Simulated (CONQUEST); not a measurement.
## Converge calculation of P (part 1 of 2)

System: P (P1, 8 atoms in the cell).
Method: Kohn-Sham DFT of a periodic cell, LDA, PseudoDojo NC LDA, no spin polarisation (CONQUEST 1.3).

The structure derives from a Materials Project entry. It belongs to a series of runs on one base structure; here: l_range = 20.

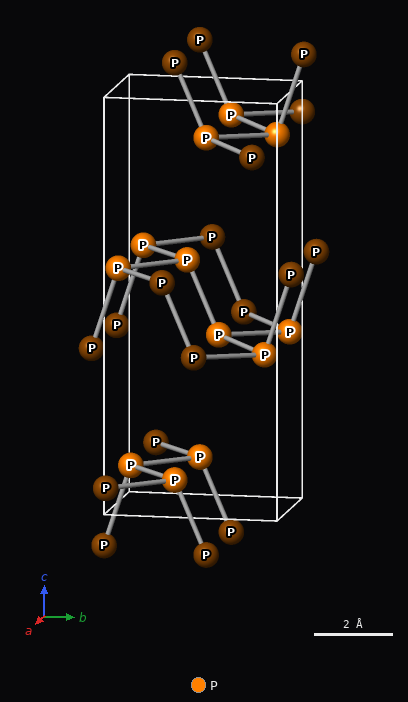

Fig. 1: The input geometry (ball-and-stick view of the cell of the calculation, seen slightly off an axis; neighbours outside the cell are drawn fainter). Near neighbours in the crystal (not all of them lie inside the picture): P has 3 P at 2.10 to 2.34 Å.

The input:
```
IO.Title P
IO.Coordinates coords.dat
IO.FractionalAtomicCoords T
IO.Iprint 2
IO.Iprint_init 1
General.NumberOfSpecies 1
General.PseudopotentialType hamann
AtomMove.TypeOfRun static
AtomMove.FullStress T
Grid.GridCutoff 120
DM.SolutionMethod ordern
DM.L_range 20
DM.LVariations 60
minE.LTolerance 1e-6
minE.SCTolerance 1e-5
SC.MaxIters 30
IO.AtomChargeOutput T
%block ChemicalSpeciesLabel
1 30.970 P
%endblock
```

Machine: 1 thread of AMD EPYC (Zen 3), 189 GiB of memory available, shared host.

Launched with:
```bash
OMP_NUM_THREADS=1 Conquest
```

The program's output:
```
Simulation cell dimensions:     6.2276 a0 x     8.5862 a0 x    20.6548 a0

      Atomic coordinates (a0)
         Atom         X         Y         Z  Species
            1    0.1150    5.0951   18.8683        1
            2    3.2288    5.0951    8.5409        1
            3    0.1158    3.5335    1.8667        1
            4    3.2296    3.5335   12.1941        1
            5    0.1640    0.7434   12.2562        1
            6    3.2777    0.7434    1.9288        1
            7    2.9763    7.9423   18.5124        1
            8    6.0900    7.9423    8.1850        1
        This calculation includes non-local pseudopotentials,
         with a maximum core radius of      6.72548408

    Job title: P
    Job to be run: static calculation

    Ground state search:
      Support functions represented with PAO basis
      1:1 PAO to SF mapping
      Non-spin-polarised electrons
      Solving for the K matrix using order N with LNV

    Integration grid size:     32 x   48 x  108

    Integration grid spacing:  0.195 a0 x 0.179 a0 x 0.191 a0

    Number of species:  1
    --------------------------------------------------------
    |   #  mass (au)  Charge (e)  SF Rad (a0)  NSF  Label  |
    --------------------------------------------------------
    |   1     30.970       5.000        7.006    4  P      |
    --------------------------------------------------------
          SCF tolerance:                 0.00001000
          SCF iterations:                30
          O(N) tolerance:                0.00000100
          O(N) iterations:               60

          Density Matrix range  = 20.0000 a0
    LibXC version:  6. 2. 2
    Using the LDA functional Slater exchange
    Using the LDA functional Perdew & Wang

           radial cut-off to be used is taken to be max PAO cut-off radius for this species:    6.725484

           greatest ang. mom. for making density from PAOs:  1
    Minimum blocs/proc is     2592. Maximum blocs/proc is     2592
    set_atom_dens: In set_atomic_density, electrons :      40.000000000000
    InvS: starting loop
    InvS: Iter:   1   omega:      0.93998 deltaomega:      0.93998 R:      0.17139
    InvS: Iter:   2   omega:      0.88888 deltaomega:     -0.05110 R:      0.16667
    InvS: Iter:   3   omega:      0.80687 deltaomega:     -0.08201 R:      0.15879
    InvS: Iter:   4   omega:      0.69439 deltaomega:     -0.11248 R:      0.14731
    InvS: Iter:   5   omega:      0.56598 deltaomega:     -0.12841 R:      0.13299
    InvS: Iter:   6   omega:      0.43801 deltaomega:     -0.12797 R:      0.11699
    InvS: Iter:   7   omega:      0.32003 deltaomega:     -0.11798 R:      0.10000
    InvS: Iter:   8   omega:      0.21476 deltaomega:     -0.10527 R:      0.08192
    InvS: Iter:   9   omega:      0.11950 deltaomega:     -0.09526 R:      0.06111
    InvS: Iter:  10   omega:      0.04435 deltaomega:     -0.07515 R:      0.03723
    InvS: Iter:  11   omega:      0.00842 deltaomega:     -0.03593 R:      0.01622
    InvS: Iter:  12   omega:      0.00172 deltaomega:     -0.00670 R:      0.00734
    InvS: Iter:  13   omega:      0.00178 deltaomega:      0.00006 R:      0.00746
    InvS: truncation error reached after  13 iterations

    Screened ion int: energy:     -39.999025983783 Ha

    new_SC_potl: Starting.  Tolerance:  0.10000E-04

    PulayMixSC: Starting Pulay mixing, A_up =  0.500 A_dn =  0.500
    PulayMixSC: Spin non-polarised calculation.

    FindDM: tol:    0.0000010000  number of L iterations:    60
    InitMcW: electrons:       40.00 orbitals:       64.00
    InitMcW: SX is           31.737183
    InitMcW: SX/no is         0.991787
    InitMcW: mubar, lambda for spin = 1 are:        -0.228564        5.042460
    McWMin: iteration   1 energy for spin 1       -5.628290 Ha mid-point:         0.622184
    McWMin: iteration   2 energy for spin 1       -5.786337 Ha mid-point:         0.619761
    McWMin: iteration   3 energy for spin 1       -5.992752 Ha mid-point:         0.615470
    McWMin: iteration   4 energy for spin 1       -6.254545 Ha mid-point:         0.608322
    McWMin: iteration   5 energy for spin 1       -6.570858 Ha mid-point:         0.597624
    McWMin: iteration   6 energy for spin 1       -6.922689 Ha mid-point:         0.584513
    McWMin: iteration   7 energy for spin 1       -7.263932 Ha mid-point:         0.573843
    McWMin: iteration   8 energy for spin 1       -7.539372 Ha mid-point:         0.571008
    McWMin: iteration   9 energy for spin 1       -7.732619 Ha mid-point:         0.572028
    McWMin: iteration  10 energy for spin 1       -7.865388 Ha mid-point:         0.568852
    McWMin: iteration  11 energy for spin 1       -7.956399 Ha mid-point:         0.559933
    McWMin: iteration  12 energy for spin 1       -8.016281 Ha mid-point:         0.544699
    McWMin: iteration  13 energy for spin 1       -8.054847 Ha mid-point:         0.526126
    McWMin: iteration  14 energy for spin 1       -8.080013 Ha mid-point:         0.515356
    McWMin: iteration  15 energy for spin 1       -8.096644 Ha mid-point:         0.507413
    McWMin: iteration  16 energy for spin 1       -8.107686 Ha mid-point:         0.479952
    McWMin: iteration  17 energy for spin 1       -8.115041 Ha mid-point:         0.431120
    McWMin: iteration  18 energy for spin 1       -8.119919 Ha mid-point:         0.379015
    McWMin: iteration  19 energy for spin 1       -8.123349 Ha mid-point:         0.340449
    McWMin: iteration  20 energy for spin 1       -8.125917 Ha mid-point:         0.315205
    McWMin: iteration  21 energy for spin 1       -8.127919 Ha mid-point:         0.298566
    McWMin: iteration  22 energy for spin 1       -8.129528 Ha mid-point:         0.287735
    McWMin: iteration  23 energy for spin 1       -8.130853 Ha mid-point:         0.280847
    McWMin: iteration  24 energy for spin 1       -8.131962 Ha mid-point:         0.276557
    McWMin: iteration  25 energy for spin 1       -8.132898 Ha mid-point:         0.273895
    McWMin: iteration  26 energy for spin 1       -8.133691 Ha mid-point:         0.272210
    McWMin: iteration  27 energy for spin 1       -8.134360 Ha mid-point:         0.271093
    McWMin: iteration  28 energy for spin 1       -8.134919 Ha mid-point:         0.270315
    McWMin: iteration  29 energy for spin 1       -8.135377 Ha mid-point:         0.269755
    McWMin: iteration  30 energy for spin 1       -8.135744 Ha mid-point:         0.269356
    McWMin: iteration  31 energy for spin 1       -8.136025 Ha mid-point:         0.269095
    McWMin: iteration  32 energy for spin 1       -8.136227 Ha mid-point:         0.268961
    McWMin: iteration  33 energy for spin 1       -8.136354 Ha mid-point:         0.268952
    McWMin: iteration  34 energy for spin 1       -8.136411 Ha mid-point:         0.269065
    McWMin: rounding error found, spin:   1        0.269065       -8.136411        0.269296       -8.136401
    McWMin: after  35 iterations, energy is       -16.272802 Ha

    earlyDM: starting
    earlyDM: iteration:   1 Energy:       -16.279863 Ha Residual:     0.354774E-01
    earlyDM: dE        -0.003125 Ha linearity:         0.010136
    earlyDM: iteration:   2 Energy:       -16.282990 Ha Residual:     0.347855E-01
    earlyDM: transition to lateDM after   2 iterations
    lateDM:  iteration:   1 Energy:       -16.282990 Ha Residual:     0.346998E-01
    lateDM: R2 is     0.184655E+00
    lateDM: Residual before electron gradient correction:     0.265614E-01
    lateDM: New residual:     0.265573E-01
    lateDM:  iteration:   2 Energy:       -16.336138 Ha Residual:     0.265573E-01
    lateDM: R2 is     0.155011E+00
    lateDM: Residual before electron gradient correction:     0.121099E-01
    lateDM: New residual:     0.849889E-02
    lateDM:  iteration:   3 Energy:       -16.505358 Ha Residual:     0.849889E-02
    lateDM: R2 is     0.826626E-01
    lateDM: Residual before electron gradient correction:     0.658365E-02
    lateDM: New residual:     0.479356E-02
    lateDM:  iteration:   4 Energy:       -16.534016 Ha Residual:     0.479356E-02
    lateDM: R2 is     0.607394E-01
    lateDM: Residual before electron gradient correction:     0.355664E-02
    lateDM: New residual:     0.270754E-02
    lateDM:  iteration:   5 Energy:       -16.549111 Ha Residual:     0.270754E-02
    lateDM: R2 is     0.470872E-01
    lateDM: Residual before electron gradient correction:     0.232204E-02
    lateDM: New residual:     0.183533E-02
    lateDM:  iteration:   6 Energy:       -16.556976 Ha Residual:     0.183533E-02
    lateDM: R2 is     0.395230E-01
    lateDM: Residual before electron gradient correction:     0.158733E-02
    lateDM: New residual:     0.125269E-02
    lateDM:  iteration:   7 Energy:       -16.564002 Ha Residual:     0.125269E-02
    lateDM: R2 is     0.322184E-01
    lateDM: Residual before electron gradient correction:     0.115255E-02
    lateDM: New residual:     0.845177E-03
    lateDM:  iteration:   8 Energy:       -16.569247 Ha Residual:     0.845177E-03
    lateDM: R2 is     0.260882E-01
    lateDM: Residual before electron gradient correction:     0.843294E-03
    lateDM: New residual:     0.528674E-03
    lateDM:  iteration:   9 Energy:       -16.573127 Ha Residual:     0.528674E-03
    lateDM: R2 is     0.202787E-01
    lateDM: Residual before electron gradient correction:     0.624333E-03
    lateDM: New residual:     0.331130E-03
    lateDM:  iteration:  10 Energy:       -16.575240 Ha Residual:     0.331130E-03
    lateDM: R2 is     0.158946E-01
    lateDM: Residual before electron gradient correction:     0.445576E-03
    lateDM: New residual:     0.197466E-03
    lateDM:  iteration:  11 Energy:       -16.576463 Ha Residual:     0.197466E-03
    lateDM: R2 is     0.123507E-01
    lateDM: Residual before electron gradient correction:     0.351811E-03
    lateDM: New residual:     0.125384E-03
    lateDM:  iteration:  12 Energy:       -16.577097 Ha Residual:     0.125384E-03
    lateDM: R2 is     0.997635E-02
    lateDM: Residual before electron gradient correction:     0.309931E-03
    lateDM: New residual:     0.856385E-04
    lateDM:  iteration:  13 Energy:       -16.577454 Ha Residual:     0.856385E-04
    lateDM: R2 is     0.835114E-02
    lateDM: Residual before electron gradient correction:     0.289811E-03
    lateDM: New residual:     0.593137E-04
    lateDM:  iteration:  14 Energy:       -16.577711 Ha Residual:     0.593137E-04
    lateDM: R2 is     0.698971E-02
    lateDM: Residual before electron gradient correction:     0.279364E-03
    lateDM: New residual:     0.415758E-04
    lateDM:  iteration:  15 Energy:       -16.577901 Ha Residual:     0.415758E-04
    lateDM: R2 is     0.587108E-02
    lateDM: Residual before electron gradient correction:     0.274728E-03
    lateDM: New residual:     0.293212E-04
    lateDM:  iteration:  16 Energy:       -16.578045 Ha Residual:     0.293212E-04
    lateDM: R2 is     0.493858E-02
    lateDM: Residual before electron gradient correction:     0.274321E-03
    lateDM: New residual:     0.203077E-04
    lateDM:  iteration:  17 Energy:       -16.578159 Ha Residual:     0.203077E-04
    lateDM: R2 is     0.408700E-02
    lateDM: Residual before electron gradient correction:     0.278469E-03
    lateDM: New residual:     0.141974E-04
    lateDM:  iteration:  18 Energy:       -16.578237 Ha Residual:     0.141974E-04
    lateDM: R2 is     0.342957E-02
    lateDM: Residual before electron gradient correction:     0.284382E-03
    lateDM: New residual:     0.100967E-04
    lateDM:  iteration:  19 Energy:       -16.578290 Ha Residual:     0.100967E-04
    lateDM: R2 is     0.289983E-02
    lateDM: Residual before electron gradient correction:     0.289110E-03
    lateDM: New residual:     0.712395E-05
    lateDM:  iteration:  20 Energy:       -16.578330 Ha Residual:     0.712395E-05
    lateDM: R2 is     0.244093E-02
    lateDM: Residual before electron gradient correction:     0.293352E-03
    lateDM: New residual:     0.494806E-05
    lateDM:  iteration:  21 Energy:       -16.578362 Ha Residual:     0.494806E-05
    lateDM: R2 is     0.202637E-02
    lateDM: Residual before electron gradient correction:     0.298327E-03
    lateDM: New residual:     0.348262E-05
    lateDM:  iteration:  22 Energy:       -16.578383 Ha Residual:     0.348262E-05
    lateDM: R2 is     0.170772E-02
    lateDM: Residual before electron gradient correction:     0.304424E-03
    lateDM: New residual:     0.245728E-05
    lateDM:  iteration:  23 Energy:       -16.578398 Ha Residual:     0.245728E-05
    lateDM: R2 is     0.143386E-02
    lateDM: Residual before electron gradient correction:     0.309952E-03
    lateDM: New residual:     0.178448E-05
    lateDM:  iteration:  24 Energy:       -16.578408 Ha Residual:     0.178448E-05
    lateDM: R2 is     0.121995E-02
    lateDM: Residual before electron gradient correction:     0.314633E-03
    lateDM: New residual:     0.124647E-05
    lateDM:  iteration:  25 Energy:       -16.578416 Ha Residual:     0.124647E-05
    lateDM: R2 is     0.101608E-02
    lateDM: Residual before electron gradient correction:     0.316942E-03
    lateDM: New residual:     0.886261E-06

    lateDM: reached residual of     0.886261E-06 after  25 iterations

          Harris-Foulkes Energy            :       -55.163334846141709 Ha
          (TS=0 as O(N) or entropic contribution is negligible)
          DFT Total Energy                 :       -54.992495363885745 Ha
          Total number of electrons        :        40.000000000000483
    PulayMixSC: Pulay iteration     1 residual:              0.39755E-02

    FindDM: tol:    0.0000010000  number of L iterations:    60

    earlyDM: starting
    earlyDM: iteration:   1 Energy:       -17.101586 Ha Residual:     0.193288E-02
    earlyDM: dE        -0.000136 Ha linearity:         0.010161
    earlyDM: iteration:   2 Energy:       -17.101722 Ha Residual:     0.191600E-02
    earlyDM: transition to lateDM after   2 iterations
    lateDM:  iteration:   1 Energy:       -17.101722 Ha Residual:     0.151700E-02
    lateDM: R2 is     0.387425E-01
    lateDM: Residual before electron gradient correction:     0.623973E-03
    lateDM: New residual:     0.257976E-03
    lateDM:  iteration:   2 Energy:       -17.114147 Ha Residual:     0.257976E-03
    lateDM: R2 is     0.123514E-01
    lateDM: Residual before electron gradient correction:     0.520378E-03
    lateDM: New residual:     0.147722E-03
    lateDM:  iteration:   3 Energy:       -17.114510 Ha Residual:     0.147722E-03
    lateDM: R2 is     0.109965E-01
    lateDM: Residual before electron gradient correction:     0.513275E-03
    lateDM: New residual:     0.112219E-03
    lateDM:  iteration:   4 Energy:       -17.114730 Ha Residual:     0.112219E-03
    lateDM: R2 is     0.988021E-02
    lateDM: Residual before electron gradient correction:     0.505058E-03
    lateDM: New residual:     0.855144E-04
    lateDM:  iteration:   5 Energy:       -17.115016 Ha Residual:     0.855144E-04
    lateDM: R2 is     0.863755E-02
    lateDM: Residual before electron gradient correction:     0.492419E-03
    lateDM: New residual:     0.650908E-04
    lateDM:  iteration:   6 Energy:       -17.115314 Ha Residual:     0.650908E-04
    lateDM: R2 is     0.746662E-02
    lateDM: Residual before electron gradient correction:     0.482534E-03
    lateDM: New residual:     0.467241E-04
    lateDM:  iteration:   7 Energy:       -17.115612 Ha Residual:     0.467241E-04
    lateDM: R2 is     0.617350E-02
    lateDM: Residual before electron gradient correction:     0.476776E-03
    lateDM: New residual:     0.302014E-04
    lateDM:  iteration:   8 Energy:       -17.115861 Ha Residual:     0.302014E-04
    lateDM: R2 is     0.494689E-02
    lateDM: Residual before electron gradient correction:     0.475503E-03
    lateDM: New residual:     0.212697E-04
    lateDM:  iteration:   9 Energy:       -17.115987 Ha Residual:     0.212697E-04
    lateDM: R2 is     0.426030E-02
    lateDM: Residual before electron gradient correction:     0.476600E-03
    lateDM: New residual:     0.163496E-04
    lateDM:  iteration:  10 Energy:       -17.116064 Ha Residual:     0.163496E-04
    lateDM: R2 is     0.377626E-02
    lateDM: Residual before electron gradient correction:     0.476929E-03
    lateDM: New residual:     0.125799E-04
    lateDM:  iteration:  11 Energy:       -17.116133 Ha Residual:     0.125799E-04
    lateDM: R2 is     0.330606E-02
    lateDM: Residual before electron gradient correction:     0.477757E-03
    lateDM: New residual:     0.960507E-05
```
